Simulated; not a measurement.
# ReB₂: band-structure calculation

- system: ReB₂ (P6₃/mmc, 6 atoms in the cell)
- method: DFT PBEsol, scalar-relativistic, plane waves, PAW, no spin polarisation

The structure derives from an entry of the Crystallography Open Database. Figures and captions count atoms from 1; the log counts them from 0 in places.

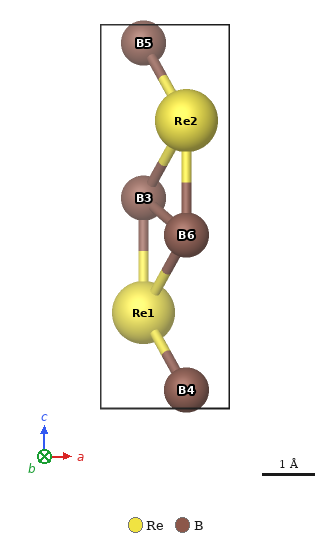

The input geometry (ball-and-stick view of the cell of the calculation, along the b axis; atoms are numbered from 1 in the order of the input). An atom can appear more than once, as a periodic image.

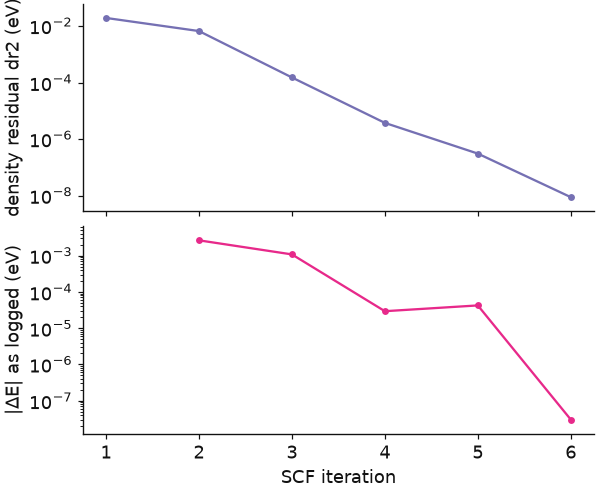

Convergence of the self-consistent field: density residual dr2 and size of the energy change against the SCF iteration. The residual falls at every step.

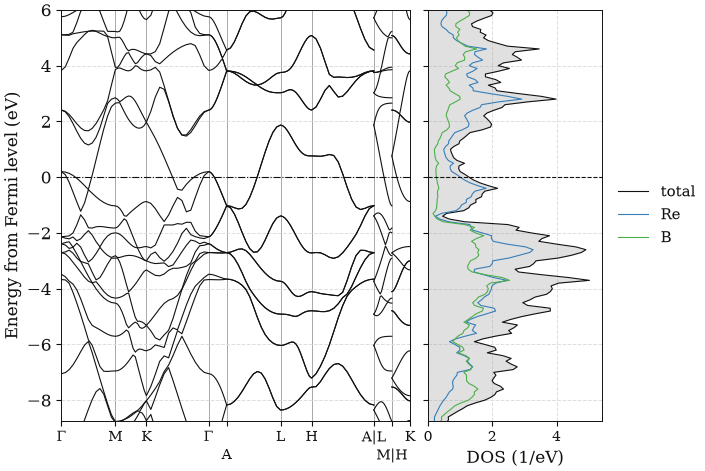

Band structure along Γ–M–K–Γ–A–L–H–A|L–M|H–K and density of states (projected on Löwdin-orthogonalised atomic shells), with energies from the Fermi level. Bands cross the Fermi level: a metal at this level of theory.

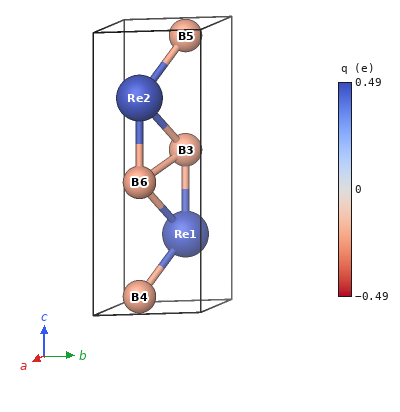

Bader charges, as the colour of each atom (ball-and-stick view of the cell of the calculation, seen slightly off an axis; atoms are numbered from 1 in the order of the input). By element: Re +0.47 and B −0.23 e.

These pictures come from the run below.

## Input file
```yaml
crystal:
  lattice:
    - [2.8894647399, 0.0, 0.0]
    - [-1.44473237, 2.5023498681, 0.0]
    - [0.0, 0.0, 7.4569130168]
  atoms:
    - { symbol: Re, position: [0.3333333333, 0.6666666667, 0.25] }
    - { symbol: Re, position: [0.6666666667, 0.3333333333, 0.75] }
    - { symbol: B, position: [0.3333333333, 0.6666666667, 0.5480678372] }
    - { symbol: B, position: [0.6666666667, 0.3333333333, 0.0480678372] }
    - { symbol: B, position: [0.3333333333, 0.6666666667, 0.9519321628] }
    - { symbol: B, position: [0.6666666667, 0.3333333333, 0.4519321628] }
basis:
  ecutwfc: 420
kpoints:
  mp_grid: { grid: [12, 12, 6] }
  band_path:
    path:
      - [[0.0, 0.0, 0.0], [0.5, 0.0, 0.0], [0.33333333, 0.33333333, 0.0], [0.0, 0.0, 0.0], [0.0, 0.0, 0.5], [0.5, 0.0, 0.5], [0.33333333, 0.33333333, 0.5], [0.0, 0.0, 0.5]]
      - [[0.5, 0.0, 0.5], [0.5, 0.0, 0.0]]
      - [[0.33333333, 0.33333333, 0.5], [0.33333333, 0.33333333, 0.0]]
    npoints: 14
hamiltonian:
  xc: pbesol
scf:
  occupations: { method: gaussian, width: 0.1 }
  n_extra_bands: 15
output:
  forces: true
  stress: true
  eigenvalues: true
  populations: true
  dos: { projected: true, de: 0.02, nscf_kmesh: { grid: [18, 18, 9] } }
  bader: true
```

Run as:
```bash
dft run input.yaml --threads 2 --pin off --max-ram 5120MiB --backend cpu --events-out ev --progress --plain --runs-dir out
```

## The program's output
```
scf.n_extra_bands = 15 over 21 filled bands (N_el = 42.0): the run solves 36 bands
Engine: dft, x86_64-unknown-linux-gnu
Pseudopotentials: kind: paw
Pseudopotential: Re, paw, valence charge 15, recommended cutoff 420 eV (normal), Re.paw
Pseudopotential: B, paw, valence charge 3, recommended cutoff 420 eV (normal), B.paw
Functional definition: PBEsol
  exchange = pbesol_x
  correlation = pbesol_c
Crystal: 6 atoms, lattice volume = 53.917 Å³
Basis set: ecut = 420 eV, 1045 PW (Γ), exchange–correlation on 40×40×100 points (8 copies of the dense FFT grid, shifted against one another)
Bands: 36, of which v1, the nominal top of the filled ones, is band 21 counted from 1 (20 counted from 0)
Symmetry: 24 space group operations
Space group: P63/mmc (ITA 194), of the structure as read, at distance tolerance 3.8e-5 Å
k-points: 76 of 864
Non-local potential: Re, projectors of the file, l = 0: 3, l = 1: 2, l = 2: 2, l = 3: 1
Non-local potential: B, projectors of the file, l = 0: 2, l = 1: 2, l = 2: 1
PAW form: soft (Blöchl's): semilocal exchange-correlation on the pseudo side does not see the compensation charge
PAW frozen core: Re, regenerated for the run's functional, and the local potential with it (the file was generated under x = pbe(κ = 0.804, μ = 0.2195149727645171), c = pbe(β = 0.06672455060314922))
PAW frozen core: B, regenerated for the run's functional, and the local potential with it (the file was generated under x = pbe(κ = 0.804, μ = 0.2195149727645171), c = pbe(β = 0.06672455060314922))
PAW one-centre angular grid: Re, 590 points (default); XC on 64 Gauss nodes
PAW one-centre angular grid: B, 110 points (default); XC on 64 Gauss nodes
Initial density: superposition of atomic densities (neutral atoms: chi_scale 0, normalization atom), corrected by the library's trained network
Initial wavefunctions: pseudopotential atomic-orbital guess
Functional: x = pbesol(κ = 0.804, μ = 0.12345679012345678), c = pbesol(β = 0.046)
SCF iter   1: F=—  HF=-22087.959044 eV  |F-HF|=—  |Δ(HF+E_count)|=         —  Δρ=8.92e-3  dr2=1.92e-2  ethr=1.77e-3  ⟨swp⟩=5.4  Hψ=11214  notcnv=0  defer=291
preconditioner: auto → Kerker (q_TF=auto, 2.617 Å⁻¹)  [metal: Δε(μ)=0.018 eV  Ē_g=12.874 eV  σ=0.100 eV  W_gap=0.10  n_scr=12 (ndim 8)  ℏωp=25.8 eV  f_vac=0.000  D(μ)=1.42/eV (n_scr^D=4)]
SCF iter   2: F=—  HF=-22087.956405 eV  |F-HF|=—  |Δ(HF+E_count)|=   2.64e-3  Δρ=4.95e-3  dr2=6.60e-3  ethr=4.57e-5  ⟨swp⟩=1.2  Hψ=3375  notcnv=0  defer=307
SCF iter   3: F=—  HF=-22087.955328 eV  |F-HF|=—  |Δ(HF+E_count)|=   1.08e-3  Δρ=5.54e-4  dr2=1.51e-4  ethr=1.57e-5  ⟨swp⟩=2.8  Hψ=3799  notcnv=0  defer=307
SCF iter   4: F=—  HF=-22087.955299 eV  |F-HF|=—  |Δ(HF+E_count)|=   2.93e-5  Δρ=8.68e-5  dr2=3.74e-6  ethr=3.59e-7  ⟨swp⟩=2.4  Hψ=2950  notcnv=0  defer=307
SCF iter   5: F=—  HF=-22087.955257 eV  |F-HF|=—  |Δ(HF+E_count)|=   4.23e-5  Δρ=2.06e-5  dr2=3.07e-7  ethr=8.91e-9  ⟨swp⟩=2.4  Hψ=3048  notcnv=0  defer=307
SCF iter   6: F=-22087.955257 eV  HF=-22087.955257 eV  |F-HF|=6.18e-9  |Δ(HF+E_count)|=   3.01e-8  Δρ=3.26e-6  dr2=8.85e-9  ethr=2.38e-10  ⟨swp⟩=9.1  Hψ=11816  notcnv=0
SCF 1 converged in 6 iterations: F = -22087.955257 eV  dr2 = 8.85e-9
  greatest PAW one-centre occupation: 0.999 electrons in one spin orbital (limit 2), on the Re atom at site 1 (counted from 0), in its partial waves of l = 0
NSCF: frozen V_eff on 129 k-points
NSCF: frozen V_eff on 185 k-points
SCF converged after 6 iterations
Free energy (F): -22087.955257 eV
Harris-Foulkes:  -22087.955257 eV  (|F-HF|=6.18e-9)
Internal energy: -22087.947867 eV  (E = F + TS)
E sigma→0 (E₀):  -22087.951562 eV
Entropy (-TS):   -0.007390 eV (-1.232 meV/atom)
Fermi energy:    18.530038 eV
--- Per-component energies (eV) ---
  E_band       = -184.417101
  E_kinetic    = 1286.999961
  E_local      = -2097.949529  (includes V_loc(G=0)·N_el)
  E_nonlocal   = 144.271619
  E_hartree    = 774.881982
  E_xc         = -935.142757
  E_vxc        = -766.564295  (∫ρ·V_xc dr)
  E_paw        = -17363.185214  (= ΣΔE_a)
  E_vpaw       = -300.941109  (= ΣTr[D̂ρ^β])
  E_aug_tail   = -0.000160  (compensation charges beyond the density's cutoff)
  E_ewald      = -3898.349137
  E_core_change = 0.525367  (= ΣΔE_core)
  E_smearing   = -0.007390  (= −TS)
  E_closure    = 0.000000  (closes the sum)
  Σ components = -22087.955257   (vs F -22087.955257, Δ=0.00e0)
--- Forces (eV/Å), atoms counted from 1 ---
  atom   1  Re     0.00000000     0.00000000    -0.00000000
  atom   2  Re    -0.00000000    -0.00000000     0.00000000
  atom   3  B     -0.00000000    -0.00000000     0.00017063
  atom   4  B      0.00000000     0.00000000     0.00017063
  atom   5  B     -0.00000000    -0.00000000    -0.00017063
  atom   6  B      0.00000000     0.00000000    -0.00017063
  max |Σ_I F_I| component: 2.71e-20 eV/Å
--- Stress (GPa, compression-positive) ---
       -0.007150       0.000000       0.000000
        0.000000      -0.007150       0.000000
        0.000000       0.000000      -0.013603
  P = ⅓ Tr σ = -0.0093 GPa (-0.093 kbar)
--- Band table (eV; the first three rows and the last of 76) ---
  k-point 0: bands = ["-61.5699", "-61.5697", "-23.6639", "-23.6372", "-23.1916", "-23.1916", "-23.1898", "-23.1898", "4.2688", "6.5518", "8.4772", "11.4824", "14.8568", "15.0470", "15.8259", "15.8259", "16.1408", "16.1408", "16.3909", "16.3909", "18.7266", "18.7266", "20.9364", "20.9364", "22.3628", "23.6359", "23.6359", "24.2837", "25.1878", "25.1878", "27.5134", "27.5134", "28.2781", "28.3236", "28.3805", "32.5479"]
  k-point 1: bands = ["-61.5699", "-61.5697", "-23.6621", "-23.6390", "-23.1915", "-23.1915", "-23.1900", "-23.1900", "4.3609", "6.2258", "8.8581", "11.3539", "14.8529", "15.0110", "15.8198", "15.8198", "16.0108", "16.0108", "16.6168", "16.6168", "18.5103", "18.5103", "21.1687", "21.1687", "22.4490", "23.4481", "23.4481", "24.0571", "25.3559", "25.3559", "27.3886", "27.3886", "28.1273", "28.2600", "29.0482", "32.5195"]
  k-point 2: bands = ["-61.5699", "-61.5698", "-23.6572", "-23.6439", "-23.1911", "-23.1911", "-23.1903", "-23.1903", "4.6323", "5.6285", "9.6033", "10.9702", "14.8512", "14.9348", "15.8113", "15.8113", "15.8849", "15.8849", "17.0203", "17.0203", "18.0359", "18.0359", "21.7009", "21.7009", "22.6985", "22.9645", "22.9645", "23.5766", "25.8111", "25.8111", "27.0029", "27.0029", "28.1083", "28.2123", "30.2198", "32.3278"]
  k-point 75: bands = ["-61.5228", "-61.5228", "-23.6293", "-23.6293", "-23.6047", "-23.6047", "-23.5406", "-23.5406", "9.4735", "9.4735", "11.0028", "11.0028", "11.3244", "11.3244", "13.7388", "13.7388", "14.4249", "14.4249", "15.8133", "15.8133", "19.2928", "19.2928", "20.9372", "20.9372", "23.6097", "23.6097", "25.9730", "25.9730", "27.4551", "27.4551", "29.4906", "29.4906", "30.8190", "30.8190", "32.1712", "32.1712"]
--- Löwdin populations: 6 sites ---
  site symbol       q [e]
     0     Re     14.2260
     1     Re     14.2260
     2      B      3.3436
     3      B      3.3436
     4      B      3.3436
     5      B      3.3436
  spilling = 0.004129 (of n_electrons = 42.000000)
--- Bader charges: 6 sites ---
  site symbol  charge [e]  shift [e]
     0     Re      0.4678     0.0022
     1     Re      0.4678     0.0022
     2      B     -0.2339     0.0011
     3      B     -0.2339     0.0011
     4      B     -0.2339     0.0011
     5      B     -0.2339     0.0011
  estimated error of the sums over rays = 4.8e-4 e
```

## File populations.tsv
```
# site	symbol	l	j	q
# orbitals = lowdin
# n_electrons = 42.000000
# spilling = 0.004129
0	Re	0_5S	-	1.918938
0	Re	0_6S	-	0.498076
0	Re	1_5P	-	5.981874
0	Re	2_5D	-	5.827106
1	Re	0_5S	-	1.918938
1	Re	0_6S	-	0.498076
1	Re	1_5P	-	5.981874
1	Re	2_5D	-	5.827106
2	B	0_2S	-	0.768258
2	B	1_2P	-	2.575386
3	B	0_2S	-	0.768258
3	B	1_2P	-	2.575386
4	B	0_2S	-	0.768258
4	B	1_2P	-	2.575386
5	B	0_2S	-	0.768258
5	B	1_2P	-	2.575386
```

## Key numbers

| quantity | value |
| --- | --- |
| outcome | converged |
| space group (tolerance 0.01 Å) | P6₃/mmc (194) |
| electrons treated | 42 |
| free energy | −22087.9553 eV |
| Fermi energy | 18.530 eV |
| gap on the k-point mesh | none (metallic) |
| pressure | −0.01 GPa |
| largest force (length of the vector) | under 0.001 eV/Å |
| hardware | 2 threads of Intel Xeon (Granite Rapids), 192 GiB of memory available, shared host |
| wall time | 28 s (CPU time 54 s) |
| peak memory | 0.5 GiB |

## Notes

Spin–orbit coupling is left out, which matters for Re.
